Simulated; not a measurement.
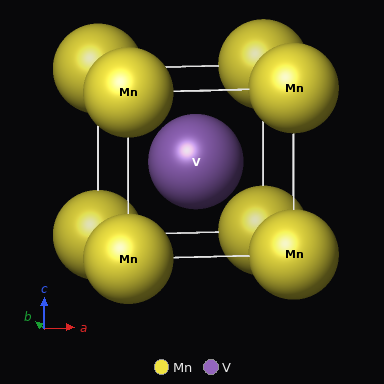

Spheres-only representation of a periodic structure, projected slightly off an axis. The edges of the conventional unit cell are marked.

Cell dimensions are a = 2.85 Å, b = 2.85 Å, c = 2.85 Å, α = 90.00°, β = 90.00°, γ = 90.00°.

**What is the formula unit?**

MnV. The cell holds 1 Mn, 1 V, counting shared atoms by their share.

**State the space group and its number.**

Pm-3m (No. 221), with Mn on 1a and V on 1b.

**Which known structure type is this?**

Caesium chloride (CsCl, B2) type.

The initial geometry was a structure as deposited in the Crystallography Open Database. The cell was then strained or its atoms displaced on purpose. It went into a calculation with the program.

At this level of theory the cell isn't at rest (stretched, at -11 GPa), so its distances can differ from those at equilibrium, the more so the softer the solid.

Timing: the run behind this (2 atoms in its input) took 8 s (wall time) on one thread of Intel Xeon Platinum 8259CL (Skylake/Cascade Lake), with a peak memory of 0.41 GiB. The host was shared with other jobs. The program was a development build.
